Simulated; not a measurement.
# Cs2O: biaxial against axial strain

This session takes Cs2O and sets out to map the energy over biaxial and axial strain.

Program: an electronic-structure code. Level of theory: DFT PBE, scalar-relativistic, plane waves, PAW. These are calculated values, not measurements.

## 1. The system as given

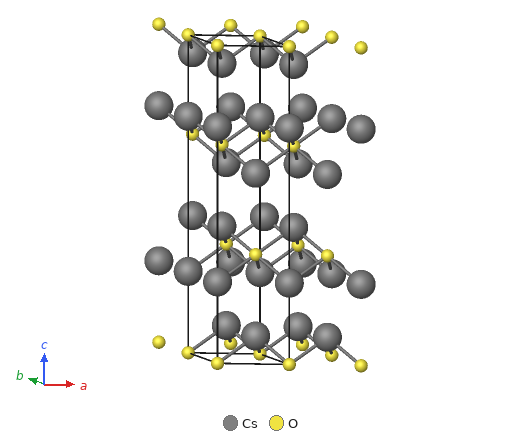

Start, viewed slightly off an axis; caesium grey, oxygen yellow. 2×2×1 cells are drawn. Atoms on the faces are drawn again on the opposite ones. The cell drawn here is the conventional one.

Structure file:

```xyz
3
Lattice="2.1280 1.2286 6.3300 -2.1280 1.2286 6.3300 0.0000 -2.4572 6.3300" Properties=species:S:1:pos:R:3 pbc="T T T"
Cs    0.0000    0.0000    4.8614
Cs    0.0000    0.0000   14.1286
O     0.0000    0.0000    0.0000
```

The cell is taken as given, not relaxed at this level.

## 2. The reference cell

Reference values: F = -11909.3824 eV; pressure 0.96 GPa; largest force 0.021 eV/Å; gap on the mesh 1.16 eV. It was computed beforehand with the settings of the runs below.

## 3. The scan: biaxial against axial strain

The cell is strained by p along both x and y and by q along z, with fractional coordinates fixed.

## 4. At p = -0.050, q = -0.050

input.yaml reads:

```yaml
crystal:
  lattice:
    - [2.0215991529, 1.1671708151, 6.0135]
    - [-2.0215991529, 1.1671708151, 6.0135]
    - [0.0, -2.3343416302, 6.0135]
  atoms:
    - { symbol: Cs, position: [0.256, 0.256, 0.256] }
    - { symbol: Cs, position: [0.744, 0.744, 0.744] }
    - { symbol: O, position: [0.0, 0.0, 0.0] }
basis:
  ecutwfc: 420
kpoints:
  mp_grid: { grid: [9, 9, 9] }
hamiltonian:
  xc: pbe
scf:
  occupations: { method: gaussian, width: 0.05 }
output:
  forces: true
  stress: true
  eigenvalues: true
```

Standard output, cut to the lines that bear on the results:

```text
Warning: RAYON_NUM_THREADS=1 ignored (pool sized by the plan → 1); use --threads N
[...]
Pseudopotentials: kind: paw
Pseudopotential: Cs, paw, valence charge 9, recommended cutoff 420 eV (normal), Cs.paw
Pseudopotential: O, paw, valence charge 6, recommended cutoff 420 eV (normal), O.paw
Functional definition: PBE
[...]
Crystal: 3 atoms, lattice volume = 85.135 Å³
Basis set: ecut = 420 eV, 1677 PW (Γ), FFT grids on a1−a3, a2−a3, a3, exchange–correlation on 60×60×90 points (8 copies of the dense FFT grid, shifted against one another)
Bands: 16, of which v1, the nominal top of the filled ones, is band 12 counted from 1 (11 counted from 0)
Symmetry: 12 space group operations
Space group: R-3m (ITA 166), of the structure as read, at distance tolerance 4.4e-5 Å
k-points: 85 of 729
[...]
SCF iter   1: F=—  HF=-11909.096226 eV  |F-HF|=—  |Δ(HF+E_count)|=         —  Δρ=4.77e-3  dr2=3.30e-2  ethr=1.77e-3  ⟨swp⟩=8.2  Hψ=8109  notcnv=0
[...]
SCF iter   7: F=-11909.091355 eV  HF=-11909.091355 eV  |F-HF|=1.49e-8  |Δ(HF+E_count)|=   4.06e-8  Δρ=3.87e-6  dr2=2.91e-8  ethr=4.17e-10  ⟨swp⟩=5.9  Hψ=6443  notcnv=0
[...]
SCF converged after 7 iterations
Free energy (F): -11909.091355 eV
[...]
E sigma→0 (E₀):  -11909.091355 eV
Fermi energy:    8.592734 eV
[...]
--- Forces (eV/Å), atoms counted from 1 ---
  atom   1  Cs     0.00000000     0.00000000    -0.75368001
  atom   2  Cs     0.00000000    -0.00000000     0.75368001
  atom   3  O     -0.00000000    -0.00000000     0.00000000
[...]
--- Stress (GPa, compression-positive) ---
        6.118039       0.000000       0.000000
        0.000000       6.118039       0.000000
        0.000000       0.000000       6.849303
  P = ⅓ Tr σ = 6.3618 GPa (63.618 kbar)
--- Band table (eV; the first three rows and the last of 85) ---
  k-point 0: bands = ["-13.9623", "-13.3310", "-7.2747", "-1.3051", "0.0308", "0.0308", "0.3570", "0.3570", "0.6364", "6.4817", "6.7640", "6.7640", "9.4492", "11.5640", "12.6354", "12.6354"]
[...]
```

Run time: 2.6 s. Hardware: 1 thread of an x86-64 CPU, shared host; peak memory 0.47 GiB.

## 5. Point p = -0.050, q = 0.000

input.yaml, as its differences from that of step 4:

```diff
@@ -2,5 +2,5 @@
   lattice:
-    - [2.0215991529, 1.1671708151, 6.0135]
-    - [-2.0215991529, 1.1671708151, 6.0135]
-    - [0.0, -2.3343416302, 6.0135]
+    - [2.0215991529, 1.1671708151, 6.33]
+    - [-2.0215991529, 1.1671708151, 6.33]
+    - [0.0, -2.3343416302, 6.33]
   atoms:
```

Standard output, cut to the lines that bear on the results:

```text
[...]
SCF converged after 7 iterations
Free energy (F): -11909.246896 eV
[...]
E sigma→0 (E₀):  -11909.246896 eV
Fermi energy:    7.936730 eV
[...]
--- Forces (eV/Å), atoms counted from 1 ---
  atom   1  Cs     0.00000000     0.00000000    -0.43467497
  atom   2  Cs     0.00000000    -0.00000000     0.43467497
  atom   3  O     -0.00000000     0.00000000    -0.00000000
[...]
--- Stress (GPa, compression-positive) ---
        4.048926       0.000000       0.000000
        0.000000       4.048926      -0.000000
        0.000000      -0.000000       4.300031
  P = ⅓ Tr σ = 4.1326 GPa (41.326 kbar)
--- Band table (eV; the first three rows and the last of 85) ---
  k-point 0: bands = ["-14.4135", "-13.9478", "-7.6978", "-1.6768", "-0.4479", "-0.4479", "-0.2160", "-0.2160", "-0.1022", "6.1326", "6.4248", "6.4248", "8.6986", "10.9878", "12.3274", "12.3274"]
[...]
```

Run time: 2.8 s. Hardware: 1 thread of an x86-64 CPU, shared host; peak memory 0.47 GiB.

## 6. Point p = -0.050, q = 0.050

input.yaml, as its differences from that of step 5:

```diff
@@ -2,5 +2,5 @@
   lattice:
-    - [2.0215991529, 1.1671708151, 6.33]
-    - [-2.0215991529, 1.1671708151, 6.33]
-    - [0.0, -2.3343416302, 6.33]
+    - [2.0215991529, 1.1671708151, 6.6465]
+    - [-2.0215991529, 1.1671708151, 6.6465]
+    - [0.0, -2.3343416302, 6.6465]
   atoms:
```

Standard output, cut to the lines that bear on the results:

```text
Warning: RAYON_NUM_THREADS=1 ignored (pool sized by the plan → 1); use --threads N
[...]
Pseudopotentials: kind: paw
Pseudopotential: Cs, paw, valence charge 9, recommended cutoff 420 eV (normal), Cs.paw
Pseudopotential: O, paw, valence charge 6, recommended cutoff 420 eV (normal), O.paw
Functional definition: PBE
[...]
Crystal: 3 atoms, lattice volume = 94.097 Å³
Basis set: ecut = 420 eV, 1853 PW (Γ), FFT grids on a1−a3, a2−a3, a3, exchange–correlation on 60×60×96 points (8 copies of the dense FFT grid, shifted against one another)
Bands: 16, of which v1, the nominal top of the filled ones, is band 12 counted from 1 (11 counted from 0)
Symmetry: 12 space group operations
Space group: R-3m (ITA 166), of the structure as read, at distance tolerance 4.5e-5 Å
k-points: 85 of 729
[...]
SCF iter   1: F=—  HF=-11909.339659 eV  |F-HF|=—  |Δ(HF+E_count)|=         —  Δρ=5.05e-3  dr2=4.23e-2  ethr=1.77e-3  ⟨swp⟩=8.6  Hψ=8253  notcnv=0
[...]
SCF iter   7: F=-11909.333389 eV  HF=-11909.333389 eV  |F-HF|=4.89e-9  |Δ(HF+E_count)|=   5.09e-8  Δρ=2.91e-6  dr2=1.57e-8  ethr=4.17e-10  ⟨swp⟩=5.6  Hψ=6583  notcnv=0
[...]
SCF converged after 7 iterations
Free energy (F): -11909.333389 eV
[...]
E sigma→0 (E₀):  -11909.333389 eV
Fermi energy:    7.339379 eV
[...]
--- Forces (eV/Å), atoms counted from 1 ---
  atom   1  Cs     0.00000000     0.00000000    -0.09829442
  atom   2  Cs     0.00000000    -0.00000000     0.09829442
  atom   3  O      0.00000000     0.00000000     0.00000000
[...]
--- Stress (GPa, compression-positive) ---
        2.529572       0.000000       0.000000
        0.000000       2.529572      -0.000000
        0.000000      -0.000000       1.912899
  P = ⅓ Tr σ = 2.3240 GPa (23.240 kbar)
--- Band table (eV; the first three rows and the last of 85) ---
  k-point 0: bands = ["-14.8492", "-14.5091", "-8.0621", "-2.0282", "-0.9087", "-0.9087", "-0.7743", "-0.7454", "-0.7454", "5.8197", "6.1402", "6.1402", "8.0107", "10.4386", "11.8659", "12.0210"]
[...]
```

Wall time 2.9 s (1 thread of an x86-64 CPU, shared host); peak memory 0.48 GiB.

## 7. p = 0.000, q = -0.050

input.yaml, as its differences from that of step 6:

```diff
@@ -2,5 +2,5 @@
   lattice:
-    - [2.0215991529, 1.1671708151, 6.6465]
-    - [-2.0215991529, 1.1671708151, 6.6465]
-    - [0.0, -2.3343416302, 6.6465]
+    - [2.1279991083, 1.228600858, 6.0135]
+    - [-2.1279991083, 1.228600858, 6.0135]
+    - [0.0, -2.457201716, 6.0135]
   atoms:
```

Standard output, cut to the lines that bear on the results:

```text
Warning: RAYON_NUM_THREADS=1 ignored (pool sized by the plan → 1); use --threads N
[...]
Pseudopotentials: kind: paw
Pseudopotential: Cs, paw, valence charge 9, recommended cutoff 420 eV (normal), Cs.paw
Pseudopotential: O, paw, valence charge 6, recommended cutoff 420 eV (normal), O.paw
Functional definition: PBE
[...]
Crystal: 3 atoms, lattice volume = 94.332 Å³
Basis set: ecut = 420 eV, 1815 PW (Γ), FFT grids on a1−a3, a2−a3, a3, exchange–correlation on 60×60×90 points (8 copies of the dense FFT grid, shifted against one another)
Bands: 16, of which v1, the nominal top of the filled ones, is band 12 counted from 1 (11 counted from 0)
Symmetry: 12 space group operations
Space group: R-3m (ITA 166), of the structure as read, at distance tolerance 4.6e-5 Å
k-points: 85 of 729
[...]
SCF iter   1: F=—  HF=-11909.318044 eV  |F-HF|=—  |Δ(HF+E_count)|=         —  Δρ=4.00e-3  dr2=2.38e-2  ethr=1.77e-3  ⟨swp⟩=7.6  Hψ=8195  notcnv=0
[...]
SCF iter   7: F=-11909.313992 eV  HF=-11909.313992 eV  |F-HF|=6.58e-8  |Δ(HF+E_count)|=   4.95e-7  Δρ=5.41e-6  dr2=8.79e-8  ethr=4.17e-10  ⟨swp⟩=6.2  Hψ=6873  notcnv=0
[...]
SCF converged after 7 iterations
Free energy (F): -11909.313992 eV
[...]
E sigma→0 (E₀):  -11909.313992 eV
Fermi energy:    7.432188 eV
[...]
--- Forces (eV/Å), atoms counted from 1 ---
  atom   1  Cs     0.00000000     0.00000000    -0.26876837
  atom   2  Cs    -0.00000000    -0.00000000     0.26876837
  atom   3  O     -0.00000000     0.00000000     0.00000000
[...]
--- Stress (GPa, compression-positive) ---
        2.008998       0.000000      -0.000000
        0.000000       2.008998      -0.000000
       -0.000000      -0.000000       3.048055
  P = ⅓ Tr σ = 2.3554 GPa (23.554 kbar)
--- Band table (eV; the first three rows and the last of 85) ---
  k-point 0: bands = ["-14.9530", "-14.4720", "-8.0052", "-2.3776", "-1.2771", "-1.2771", "-0.9264", "-0.9264", "-0.6659", "5.6916", "5.9837", "5.9837", "8.1053", "10.4241", "11.2774", "11.2774"]
[...]
```

It took 2.9 s on 1 thread of an x86-64 CPU, shared host; peak memory 0.48 GiB.

## 8. At p = 0.000, q = 0.050

input.yaml, as its differences from that of step 7:

```diff
@@ -2,5 +2,5 @@
   lattice:
-    - [2.1279991083, 1.228600858, 6.0135]
-    - [-2.1279991083, 1.228600858, 6.0135]
-    - [0.0, -2.457201716, 6.0135]
+    - [2.1279991083, 1.228600858, 6.6465]
+    - [-2.1279991083, 1.228600858, 6.6465]
+    - [0.0, -2.457201716, 6.6465]
   atoms:
```

Standard output, cut to the lines that bear on the results:

```text
Warning: RAYON_NUM_THREADS=1 ignored (pool sized by the plan → 1); use --threads N
[...]
Pseudopotentials: kind: paw
Pseudopotential: Cs, paw, valence charge 9, recommended cutoff 420 eV (normal), Cs.paw
Pseudopotential: O, paw, valence charge 6, recommended cutoff 420 eV (normal), O.paw
Functional definition: PBE
[...]
Crystal: 3 atoms, lattice volume = 104.262 Å³
Basis set: ecut = 420 eV, 2051 PW (Γ), FFT grids on a1−a3, a2−a3, a3, exchange–correlation on 60×60×96 points (8 copies of the dense FFT grid, shifted against one another)
Bands: 16, of which v1, the nominal top of the filled ones, is band 12 counted from 1 (11 counted from 0)
Symmetry: 12 space group operations
Space group: R-3m (ITA 166), of the structure as read, at distance tolerance 4.7e-5 Å
k-points: 85 of 729
[...]
SCF iter   1: F=—  HF=-11909.403109 eV  |F-HF|=—  |Δ(HF+E_count)|=         —  Δρ=3.44e-3  dr2=1.77e-2  ethr=1.77e-3  ⟨swp⟩=7.9  Hψ=8372  notcnv=0
[...]
SCF iter   8: F=-11909.400543 eV  HF=-11909.400543 eV  |F-HF|=7.85e-9  |Δ(HF+E_count)|=   5.62e-8  Δρ=2.34e-6  dr2=1.55e-8  ethr=4.17e-10  ⟨swp⟩=5.6  Hψ=6521  notcnv=0
[...]
SCF converged after 8 iterations
Free energy (F): -11909.400543 eV
[...]
E sigma→0 (E₀):  -11909.400543 eV
Fermi energy:    6.335769 eV
[...]
--- Forces (eV/Å), atoms counted from 1 ---
  atom   1  Cs     0.00000000    -0.00000000     0.23586607
  atom   2  Cs    -0.00000000     0.00000000    -0.23586607
  atom   3  O      0.00000000     0.00000000     0.00000000
[...]
--- Stress (GPa, compression-positive) ---
       -0.151247       0.000000      -0.000000
        0.000000      -0.151247       0.000000
       -0.000000       0.000000      -0.191777
  P = ⅓ Tr σ = -0.1648 GPa (-1.648 kbar)
--- Band table (eV; the first three rows and the last of 85) ---
  k-point 0: bands = ["-15.7837", "-15.5240", "-8.7199", "-3.0437", "-2.1214", "-2.1214", "-1.9409", "-1.9409", "-1.8904", "5.0699", "5.4081", "5.4081", "6.8262", "9.3962", "10.7535", "10.7535"]
[...]
```

It took 3.3 s on 1 thread of an x86-64 CPU, shared host; peak memory 0.5 GiB.

## 9. Point p = 0.050, q = -0.050

input.yaml, as its differences from that of step 8:

```diff
@@ -2,5 +2,5 @@
   lattice:
-    - [2.1279991083, 1.228600858, 6.6465]
-    - [-2.1279991083, 1.228600858, 6.6465]
-    - [0.0, -2.457201716, 6.6465]
+    - [2.2343990637, 1.2900309009, 6.0135]
+    - [-2.2343990637, 1.2900309009, 6.0135]
+    - [0.0, -2.5800618018, 6.0135]
   atoms:
```

Standard output, cut to the lines that bear on the results:

```text
Warning: RAYON_NUM_THREADS=1 ignored (pool sized by the plan → 1); use --threads N
[...]
Pseudopotentials: kind: paw
Pseudopotential: Cs, paw, valence charge 9, recommended cutoff 420 eV (normal), Cs.paw
Pseudopotential: O, paw, valence charge 6, recommended cutoff 420 eV (normal), O.paw
Functional definition: PBE
[...]
Crystal: 3 atoms, lattice volume = 104.001 Å³
Basis set: ecut = 420 eV, 2043 PW (Γ), FFT grids on a1−a3, a2−a3, a3, exchange–correlation on 60×60×90 points (8 copies of the dense FFT grid, shifted against one another)
Bands: 16, of which v1, the nominal top of the filled ones, is band 12 counted from 1 (11 counted from 0)
Symmetry: 12 space group operations
Space group: R-3m (ITA 166), of the structure as read, at distance tolerance 4.7e-5 Å
k-points: 85 of 729
[...]
SCF iter   1: F=—  HF=-11909.356298 eV  |F-HF|=—  |Δ(HF+E_count)|=         —  Δρ=3.44e-3  dr2=2.01e-2  ethr=1.77e-3  ⟨swp⟩=7.5  Hψ=8276  notcnv=0
[...]
SCF iter   7: F=-11909.352771 eV  HF=-11909.352772 eV  |F-HF|=5.73e-8  |Δ(HF+E_count)|=   8.40e-7  Δρ=4.77e-6  dr2=7.63e-8  ethr=4.17e-10  ⟨swp⟩=4.8  Hψ=7998  notcnv=0
[...]
SCF converged after 7 iterations
Free energy (F): -11909.352771 eV
[...]
E sigma→0 (E₀):  -11909.352771 eV
Fermi energy:    6.457827 eV
[...]
--- Forces (eV/Å), atoms counted from 1 ---
  atom   1  Cs     0.00000000    -0.00000000     0.04709326
  atom   2  Cs     0.00000000     0.00000000    -0.04709326
  atom   3  O     -0.00000000     0.00000000     0.00000000
[...]
--- Stress (GPa, compression-positive) ---
       -0.498036       0.000000       0.000000
        0.000000      -0.498036       0.000000
        0.000000       0.000000       0.796490
  P = ⅓ Tr σ = -0.0665 GPa (-0.665 kbar)
--- Band table (eV; the first three rows and the last of 85) ---
  k-point 0: bands = ["-15.8748", "-15.5047", "-8.6537", "-3.3010", "-2.3978", "-2.3978", "-2.0412", "-2.0412", "-1.8322", "5.0323", "5.3074", "5.3074", "6.9881", "9.4361", "10.1050", "10.1050"]
[...]
```

It took 3.4 s on 1 thread of an x86-64 CPU, shared host; peak memory 0.49 GiB.

## 10. At p = 0.050, q = 0.000

input.yaml, as its differences from that of step 9:

```diff
@@ -2,5 +2,5 @@
   lattice:
-    - [2.2343990637, 1.2900309009, 6.0135]
-    - [-2.2343990637, 1.2900309009, 6.0135]
-    - [0.0, -2.5800618018, 6.0135]
+    - [2.2343990637, 1.2900309009, 6.33]
+    - [-2.2343990637, 1.2900309009, 6.33]
+    - [0.0, -2.5800618018, 6.33]
   atoms:
```

Standard output, cut to the lines that bear on the results:

```text
[...]
SCF converged after 8 iterations
Free energy (F): -11909.361182 eV
[...]
E sigma→0 (E₀):  -11909.361182 eV
Fermi energy:    5.950251 eV
[...]
--- Forces (eV/Å), atoms counted from 1 ---
  atom   1  Cs    -0.00000000    -0.00000000     0.24287150
  atom   2  Cs    -0.00000000     0.00000000    -0.24287150
  atom   3  O      0.00000000     0.00000000     0.00000000
[...]
--- Stress (GPa, compression-positive) ---
       -1.227115       0.000000       0.000000
        0.000000      -1.227115      -0.000000
        0.000000      -0.000000      -0.295348
  P = ⅓ Tr σ = -0.9165 GPa (-9.165 kbar)
--- Band table (eV; the first three rows and the last of 85) ---
  k-point 0: bands = ["-16.2724", "-15.9987", "-9.0028", "-3.6258", "-2.7882", "-2.7882", "-2.5279", "-2.5279", "-2.3922", "4.7250", "5.0207", "5.0207", "6.3903", "8.9533", "9.8667", "9.8667"]
[...]
```

Run time: 3.6 s. Hardware: 1 thread of an x86-64 CPU, shared host; peak memory 0.49 GiB.

## 11. At p = 0.050, q = 0.050

input.yaml, as its differences from that of step 10:

```diff
@@ -2,5 +2,5 @@
   lattice:
-    - [2.2343990637, 1.2900309009, 6.33]
-    - [-2.2343990637, 1.2900309009, 6.33]
-    - [0.0, -2.5800618018, 6.33]
+    - [2.2343990637, 1.2900309009, 6.6465]
+    - [-2.2343990637, 1.2900309009, 6.6465]
+    - [0.0, -2.5800618018, 6.6465]
   atoms:
```

Standard output, cut to the lines that bear on the results:

```text
Warning: RAYON_NUM_THREADS=1 ignored (pool sized by the plan → 1); use --threads N
[...]
Pseudopotentials: kind: paw
Pseudopotential: Cs, paw, valence charge 9, recommended cutoff 420 eV (normal), Cs.paw
Pseudopotential: O, paw, valence charge 6, recommended cutoff 420 eV (normal), O.paw
Functional definition: PBE
[...]
Crystal: 3 atoms, lattice volume = 114.949 Å³
Basis set: ecut = 420 eV, 2231 PW (Γ), FFT grids on a1−a3, a2−a3, a3, exchange–correlation on 60×60×96 points (8 copies of the dense FFT grid, shifted against one another)
Bands: 16, of which v1, the nominal top of the filled ones, is band 12 counted from 1 (11 counted from 0)
Symmetry: 12 space group operations
Space group: R-3m (ITA 166), of the structure as read, at distance tolerance 4.9e-5 Å
k-points: 85 of 729
[...]
SCF iter   1: F=—  HF=-11909.334047 eV  |F-HF|=—  |Δ(HF+E_count)|=         —  Δρ=2.06e-3  dr2=5.99e-3  ethr=1.77e-3  ⟨swp⟩=7.4  Hψ=8413  notcnv=0
[...]
SCF iter   9: F=-11909.333238 eV  HF=-11909.333238 eV  |F-HF|=7.45e-9  |Δ(HF+E_count)|=   2.63e-8  Δρ=1.42e-6  dr2=9.45e-9  ethr=4.17e-10  ⟨swp⟩=4.2  Hψ=4657  notcnv=0
[...]
SCF converged after 9 iterations
Free energy (F): -11909.333238 eV
[...]
E sigma→0 (E₀):  -11909.333238 eV
Fermi energy:    5.489086 eV
[...]
--- Forces (eV/Å), atoms counted from 1 ---
  atom   1  Cs     0.00000000    -0.00000000     0.44338238
  atom   2  Cs     0.00000000     0.00000000    -0.44338238
  atom   3  O      0.00000000     0.00000000     0.00000000
[...]
--- Stress (GPa, compression-positive) ---
       -1.713759       0.000000       0.000000
        0.000000      -1.713759       0.000000
        0.000000      -0.000000      -1.331631
  P = ⅓ Tr σ = -1.5864 GPa (-15.864 kbar)
--- Band table (eV; the first three rows and the last of 85) ---
  k-point 0: bands = ["-16.6492", "-16.4484", "-9.3114", "-3.9252", "-3.1615", "-3.1615", "-2.9732", "-2.9732", "-2.9044", "4.4468", "4.7716", "4.7716", "5.8435", "8.4956", "9.6426", "9.6426"]
[...]
```

Wall time 4 s (1 thread of an x86-64 CPU, shared host); peak memory 0.5 GiB.

## 12. p = -0.050, q = -0.025

input.yaml, as its differences from that of step 11:

```diff
@@ -2,5 +2,5 @@
   lattice:
-    - [2.2343990637, 1.2900309009, 6.6465]
-    - [-2.2343990637, 1.2900309009, 6.6465]
-    - [0.0, -2.5800618018, 6.6465]
+    - [2.0215991529, 1.1671708151, 6.17175]
+    - [-2.0215991529, 1.1671708151, 6.17175]
+    - [0.0, -2.3343416302, 6.17175]
   atoms:
```

Standard output, cut to the lines that bear on the results:

```text
[...]
SCF converged after 6 iterations
Free energy (F): -11909.178031 eV
[...]
E sigma→0 (E₀):  -11909.178031 eV
Fermi energy:    8.257340 eV
[...]
--- Forces (eV/Å), atoms counted from 1 ---
  atom   1  Cs     0.00000000     0.00000000    -0.59720183
  atom   2  Cs     0.00000000    -0.00000000     0.59720183
  atom   3  O      0.00000000     0.00000000     0.00000000
[...]
--- Stress (GPa, compression-positive) ---
        5.007754       0.000000       0.000000
        0.000000       5.007754      -0.000000
        0.000000      -0.000000       5.554394
  P = ⅓ Tr σ = 5.1900 GPa (51.900 kbar)
--- Band table (eV; the first three rows and the last of 85) ---
  k-point 0: bands = ["-14.1900", "-13.6472", "-7.4940", "-1.4941", "-0.2109", "-0.2109", "0.0645", "0.0645", "0.2584", "6.3026", "6.5871", "6.5871", "9.0656", "11.2720", "12.4804", "12.4804"]
[...]
```

Run time: 2.6 s. Hardware: 1 thread of an x86-64 CPU, shared host; peak memory 0.47 GiB.

## 13. p = -0.050, q = 0.025

input.yaml, as its differences from that of step 12:

```diff
@@ -2,5 +2,5 @@
   lattice:
-    - [2.0215991529, 1.1671708151, 6.17175]
-    - [-2.0215991529, 1.1671708151, 6.17175]
-    - [0.0, -2.3343416302, 6.17175]
+    - [2.0215991529, 1.1671708151, 6.48825]
+    - [-2.0215991529, 1.1671708151, 6.48825]
+    - [0.0, -2.3343416302, 6.48825]
   atoms:
```

Standard output, cut to the lines that bear on the results:

```text
[...]
SCF converged after 8 iterations
Free energy (F): -11909.298488 eV
[...]
E sigma→0 (E₀):  -11909.298488 eV
Fermi energy:    7.630795 eV
[...]
--- Forces (eV/Å), atoms counted from 1 ---
  atom   1  Cs     0.00000000    -0.00000000    -0.26765188
  atom   2  Cs     0.00000000     0.00000000     0.26765188
  atom   3  O     -0.00000000     0.00000000     0.00000000
[...]
--- Stress (GPa, compression-positive) ---
        3.227511       0.000000       0.000000
        0.000000       3.227511       0.000000
        0.000000       0.000000       3.085289
  P = ⅓ Tr σ = 3.1801 GPa (31.801 kbar)
--- Band table (eV; the first three rows and the last of 85) ---
  k-point 0: bands = ["-14.6332", "-14.2347", "-7.8869", "-1.8546", "-0.6805", "-0.6805", "-0.4857", "-0.4857", "-0.4462", "5.9719", "6.2763", "6.2763", "8.3472", "10.7103", "12.1747", "12.1747"]
[...]
```

It took 3.1 s on 1 thread of an x86-64 CPU, shared host; peak memory 0.48 GiB.

(Part 1 of 2 ends here.)
